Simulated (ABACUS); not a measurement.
**Geometry relaxation, with input and output: Rb (part 2 of 2)**

Rb (Im-3m, 1 atom in the cell); Kohn-Sham DFT of a periodic cell, PBE, SPMS ONCV 1.0 PBE, no spin polarisation (ABACUS 3.10.1); cutoff 816.34 eV, 6×6×6 k-mesh, fermi-dirac of 0.05 eV. The structure derives from an entry of the Crystallography Open Database.

Geometry of the input (Å; fractional positions):
```
-2.8025  2.8025  2.8025
2.8025  -2.8025  2.8025
2.8025  2.8025  -2.8025
Rb 0.0000  0.0000  0.0000
```

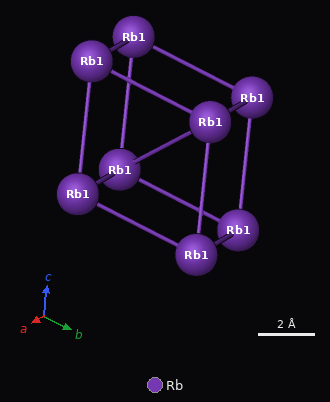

Figure 1. The geometry at step 1 of the log (ball-and-stick view of the cell of the calculation, seen slightly off an axis; atoms are numbered from 1 in the order of the input).

**What the program printed, continued**
```
------------------------------------------------------------------------------------------
 TOTAL-FORCE (eV/Angstrom)
------------------------------------------------------------------------------------------
                       Rb1         0.0000000000         0.0000000000         0.0000000000
------------------------------------------------------------------------------------------

----------------------------------------------------------------
 TOTAL-STRESS (KBAR)
----------------------------------------------------------------
         1.2410395019        -0.0000000000        -0.0000000000
        -0.0000000000         1.2410395019         0.0000000000
         0.0000000000         0.0000000000         1.2410395019
----------------------------------------------------------------
 TOTAL-PRESSURE: 1.241040 KBAR

 Largest gradient in force is 0.000000 eV/A.
 Threshold is 0.010000 eV/A.

 Largest gradient in stress is 1.241040 kbar.
 Threshold is 0.200000 kbar.

 Relaxation is not converged yet!
DIRECT COORDINATES
    atom                   x                   y                   z     mag                  vx                  vy                  vz
taud_Rb1            0.0000000000        0.0000000000        0.0000000000  0.0000        0.0000000000        0.0000000000        0.0000000000

                          Volume (Bohr^3) = 600.245071
                             Volume (A^3) = 88.947036

 Lattice vectors: (Cartesian coordinate: in unit of a_0)
            -2.812056           +2.812056           +2.812056
            +2.812056           -2.812056           +2.812056
            +2.812056           +2.812056           -2.812056
 Reciprocal vectors: (Cartesian coordinate: in unit of 2 pi/a_0)
            +0.000000           +0.177806           +0.177806
            +0.177806           +0.000000           +0.177806
            +0.177806           +0.177806           +0.000000

 -------------------------------------------
 STEP OF RELAXATION : 2
 -------------------------------------------

[... set-up of the moved cell ...]

 PW ALGORITHM --------------- ION=   2  ELEC=   1--------------------------------
 Notice: Threshold on eigenvalues was too large.
 hsover_error=0.090000 > DRHO=0.000000
 Origin diag ethr = 0.010000
 New diag ethr = 0.000000

 Density error is 0.000000009492
                          Error Threshold = 0.000000000978
----------------------------------------------------------
     Energy           Rydberg                 eV
----------------------------------------------------------
 E_KohnSham     -54.9814256330       -748.0606727718
 E_KS(sigma->0) -54.9808457706       -748.0527833396
 E_Harris       -54.9815963052       -748.0629948864
 E_band         -8.6863057933        -118.1832533587
 E_one_elec     -27.4751392233       -373.8184467806
 E_Hartree      14.6878099491        199.8379064493
 E_xc           -14.4570490403       -196.6982432133
 E_Ewald        -27.7358875938       -377.3661103628
 E_entropy(-TS) -0.0011597247        -0.0157788644
 E_descf        0.0000000000         0.0000000000
 E_exx          0.0000000000         0.0000000000
 E_Fermi        0.1494252541         2.0330348810
----------------------------------------------------------

 charge density convergence is achieved
 final etot is -748.06067277182 eV
 EFERMI = 2.03303488102 eV

 STATE ENERGY(eV) AND OCCUPATIONS    NSPIN == 1
[... levels at 4 further k points ...]

------------------------------------------------------------------------------------------
 TOTAL-FORCE (eV/Angstrom)
------------------------------------------------------------------------------------------
                       Rb1         0.0000000000         0.0000000000         0.0000000000
------------------------------------------------------------------------------------------

----------------------------------------------------------------
 TOTAL-STRESS (KBAR)
----------------------------------------------------------------
         0.8604411728        -0.0000000000        -0.0000000000
        -0.0000000000         0.8604411728         0.0000000000
         0.0000000000         0.0000000000         0.8604411728
----------------------------------------------------------------
 TOTAL-PRESSURE: 0.860441 KBAR

 Largest gradient in force is 0.000000 eV/A.
 Threshold is 0.010000 eV/A.

 Largest gradient in stress is 0.860441 kbar.
 Threshold is 0.200000 kbar.

 Relaxation is not converged yet!
DIRECT COORDINATES
    atom                   x                   y                   z     mag                  vx                  vy                  vz
taud_Rb1            0.0000000000        0.0000000000        0.0000000000  0.0000        0.0000000000        0.0000000000        0.0000000000

                          Volume (Bohr^3) = 614.667752
                             Volume (A^3) = 91.084255

 Lattice vectors: (Cartesian coordinate: in unit of a_0)
            -2.834401           +2.834401           +2.834401
            +2.834401           -2.834401           +2.834401
            +2.834401           +2.834401           -2.834401
 Reciprocal vectors: (Cartesian coordinate: in unit of 2 pi/a_0)
            +0.000000           +0.176404           +0.176404
            +0.176404           +0.000000           +0.176404
            +0.176404           +0.176404           +0.000000

 -------------------------------------------
 STEP OF RELAXATION : 3
 -------------------------------------------

[... set-up of the moved cell ...]

 PW ALGORITHM --------------- ION=   3  ELEC=   1--------------------------------
 Notice: Threshold on eigenvalues was too large.
 hsover_error=0.090000 > DRHO=0.000000
 Origin diag ethr = 0.010000
 New diag ethr = 0.000000

 Density error is 0.000000025037
                          Error Threshold = 0.000000003964
----------------------------------------------------------
     Energy           Rydberg                 eV
----------------------------------------------------------
 E_KohnSham     -54.9816266046       -748.0634071312
 E_Harris       -54.9814779783       -748.0613849659
 E_Fermi        0.1420466563         1.9326439081
----------------------------------------------------------

 PW ALGORITHM --------------- ION=   3  ELEC=   2--------------------------------

 Density error is 0.000000000805
                          Error Threshold = 0.000000000278
----------------------------------------------------------
     Energy           Rydberg                 eV
----------------------------------------------------------
 E_KohnSham     -54.9814786624       -748.0613942742
 E_KS(sigma->0) -54.9808991186       -748.0535091767
 E_Harris       -54.9816195351       -748.0633109458
 E_band         -8.7585335571        -119.1659625003
 E_one_elec     -27.8422699235       -378.8135162135
 E_Hartree      14.8334868591        201.8199424913
 E_xc           -14.4543014878       -196.6608608434
 E_Ewald        -27.5172350227       -374.3911895136
 E_entropy(-TS) -0.0011590875        -0.0157701950
 E_descf        0.0000000000         0.0000000000
 E_exx          0.0000000000         0.0000000000
 E_Fermi        0.1420265467         1.9323703030
----------------------------------------------------------

 charge density convergence is achieved
 final etot is -748.06139427423 eV
 EFERMI = 1.93237030298 eV

 STATE ENERGY(eV) AND OCCUPATIONS    NSPIN == 1
 1/4 kpoint (Cartesian) = 0.00000 0.00000 0.00000 (4729 pws)
       1     -26.986894       0.009259
       2     -11.028433       0.009259
       3     -11.028433       0.009259
       4     -11.028433       0.009259
       5      -0.051130       0.009259
       6       5.598160       0.000000
       7       5.598160       0.000000
       8       5.598160       0.000000
       9       6.530846       0.000000

 2/4 kpoint (Cartesian) = 0.02940 -0.02940 0.00000 (4673 pws)
       1     -26.985855       0.111111
       2     -11.052690       0.111111
       3     -11.036437       0.111111
       4     -11.028422       0.111111
       5       0.271836       0.111111
       6       5.007636       0.000000
       7       5.217421       0.000000
       8       5.896527       0.000000
       9       6.269170       0.000000

 3/4 kpoint (Cartesian) = 0.05880 -0.05880 0.00000 (4642 pws)
       1     -26.983776       0.111111
       2     -11.100214       0.111111
       3     -11.052363       0.111111
       4     -11.028410       0.111111
       5       1.157774       0.111111
       6       3.750447       0.000000
       7       4.703005       0.000000
       8       6.380389       0.000000
       9       6.546356       0.000000

 4/4 kpoint (Cartesian) = 0.08820 0.08820 0.17640 (4674 pws)
       1     -26.982736       0.055556
       2     -11.123501       0.055556
       3     -11.060285       0.055556
       4     -11.028409       0.055556
       5       2.159208       0.000589
       6       2.697730       0.000000
       7       4.505485       0.000000
       8       6.170396       0.000000
       9       7.068718       0.000000

------------------------------------------------------------------------------------------
 TOTAL-FORCE (eV/Angstrom)
------------------------------------------------------------------------------------------
                       Rb1         0.0000000000         0.0000000000         0.0000000000
------------------------------------------------------------------------------------------

----------------------------------------------------------------
 TOTAL-STRESS (KBAR)
----------------------------------------------------------------
         0.1796769072        -0.0000000000        -0.0000000000
        -0.0000000000         0.1796769072         0.0000000000
         0.0000000000         0.0000000000         0.1796769072
----------------------------------------------------------------
 TOTAL-PRESSURE: 0.179677 KBAR

 Largest gradient in force is 0.000000 eV/A.
 Threshold is 0.010000 eV/A.

 Largest gradient in stress is 0.179677 kbar.
 Threshold is 0.200000 kbar.

 Relaxation is converged!

 --------------------------------------------
 !FINAL_ETOT_IS -748.0613942742311337 eV
 --------------------------------------------
```

**Standard output**
```
ABACUS v3.10.1

               Atomic-orbital Based Ab-initio Computation at UStc

%%%%%%%%%%%%%%%%%%%%%%%%%%%%%%%%%%%%%%%%%%%%%%%%%%%%%%%%%%%%%%%%%%%%%%%%%%%%%%%%%%%%%%%%%%%%%%%%%%%%%%%%%
 Warning: the number of valence electrons in pseudopotential > 1 for Rb: [Kr] 5s1
 Pseudopotentials with additional electrons can yield (more) accurate outcomes, but may be less efficient.
 If you're confident that your chosen pseudopotential is appropriate, you can safely ignore this warning.
%%%%%%%%%%%%%%%%%%%%%%%%%%%%%%%%%%%%%%%%%%%%%%%%%%%%%%%%%%%%%%%%%%%%%%%%%%%%%%%%%%%%%%%%%%%%%%%%%%%%%%%%%

 UNIFORM GRID DIM        : 45 * 45 * 45
 UNIFORM GRID DIM(BIG)   : 45 * 45 * 45
 ---------------------------------------------------------
 Cell relaxation calculations
 ---------------------------------------------------------
 SPIN    KPOINTS         PROCESSORS  THREADS
 1       16              4           4
 ---------------------------------------------------------
 Use plane wave basis
 ---------------------------------------------------------
 ELEMENT NATOM       XC
 Rb      1
 ---------------------------------------------------------
 Initial plane wave basis and FFT box
 ---------------------------------------------------------
 -------------------------------------------
 STEP OF RELAXATION : 1
 -------------------------------------------
 START CHARGE      : atomic
 ITER       ETOT/eV          EDIFF/eV         DRHO
 DA1     -7.48057107e+02   0.00000000e+00   1.3932e-03
 DA2     -7.48059878e+02  -2.77115309e-03   1.7443e-04
 DA3     -7.48060046e+02  -1.67753011e-04   2.7748e-05
 DA4     -7.48060077e+02  -3.11465766e-05   1.4557e-07
 DA5     -7.48060078e+02  -5.96474720e-07   5.5160e-09
----------------------------------------------------------------
 TOTAL-STRESS (KBAR)
----------------------------------------------------------------
         1.2410395019        -0.0000000000        -0.0000000000
        -0.0000000000         1.2410395019         0.0000000000
         0.0000000000         0.0000000000         1.2410395019
----------------------------------------------------------------
 TOTAL-PRESSURE: 1.241040 KBAR

 ETOT DIFF (eV)       : 0.000000
 LARGEST GRAD (eV/A)  : 0.000000
 -------------------------------------------
 STEP OF RELAXATION : 2
 -------------------------------------------
 ITER       ETOT/eV          EDIFF/eV         DRHO
 DA1     -7.48060673e+02   0.00000000e+00   9.4917e-09
----------------------------------------------------------------
 TOTAL-STRESS (KBAR)
----------------------------------------------------------------
         0.8604411728        -0.0000000000        -0.0000000000
        -0.0000000000         0.8604411728         0.0000000000
         0.0000000000         0.0000000000         0.8604411728
----------------------------------------------------------------
 TOTAL-PRESSURE: 0.860441 KBAR

 ETOT DIFF (eV)       : -0.000595
 LARGEST GRAD (eV/A)  : 0.000000
 -------------------------------------------
 STEP OF RELAXATION : 3
 -------------------------------------------
 ITER       ETOT/eV          EDIFF/eV         DRHO
 DA1     -7.48063407e+02   0.00000000e+00   2.5037e-08
 DA2     -7.48061394e+02   2.01285694e-03   8.0511e-10
----------------------------------------------------------------
 TOTAL-STRESS (KBAR)
----------------------------------------------------------------
         0.1796769072        -0.0000000000        -0.0000000000
        -0.0000000000         0.1796769072         0.0000000000
         0.0000000000         0.0000000000         0.1796769072
----------------------------------------------------------------
 TOTAL-PRESSURE: 0.179677 KBAR

 ETOT DIFF (eV)       : -0.000722
 LARGEST GRAD (eV/A)  : 0.000000
```

**Trajectory as extended XYZ (Å, eV, eV/Å), 3 frames, from step=0 to step=2**
```
1
Lattice="-2.8025 2.8025 2.8025 2.8025 -2.8025 2.8025 2.8025 2.8025 -2.8025" Properties=species:S:1:pos:R:3:forces:R:3 step=0 energy=-748.06008 pressure_GPa=0.12
Rb    0.0000    0.0000    0.0000    0.0000   0.0000   0.0000
1
Lattice="-2.8121 2.8121 2.8121 2.8121 -2.8121 2.8121 2.8121 2.8121 -2.8121" Properties=species:S:1:pos:R:3:forces:R:3 step=1 energy=-748.06067 pressure_GPa=0.09
Rb    0.0000    0.0000    0.0000    0.0000   0.0000   0.0000
1
Lattice="-2.8344 2.8344 2.8344 2.8344 -2.8344 2.8344 2.8344 2.8344 -2.8344" Properties=species:S:1:pos:R:3:forces:R:3 step=2 energy=-748.06139 pressure_GPa=0.02
Rb    0.0000    0.0000    0.0000    0.0000   0.0000   0.0000
```

**Results in brief**

| quantity | value |
| --- | --- |
| outcome | converged |
| space group (tolerance 0.01 Å) | Im-3m (229) |
| electrons treated | 9 |
| free energy | −748.0614 eV |
| Fermi energy | 1.932 eV |
| gap on the k-point mesh | none (metallic) |
| pressure | 0.02 GPa |
| final volume | 91.08 Å³ |
| largest force (length of the vector) at the end | under 0.001 eV/Å |
| final cell | a = 4.909 Å, b = 4.909 Å, c = 4.909 Å, α = 109.47°, β = 109.47°, γ = 109.47° |
| hardware | 4 threads of Intel Xeon @ 2.50GHz (Skylake/Cascade Lake), 16 GiB of memory available, shared host |
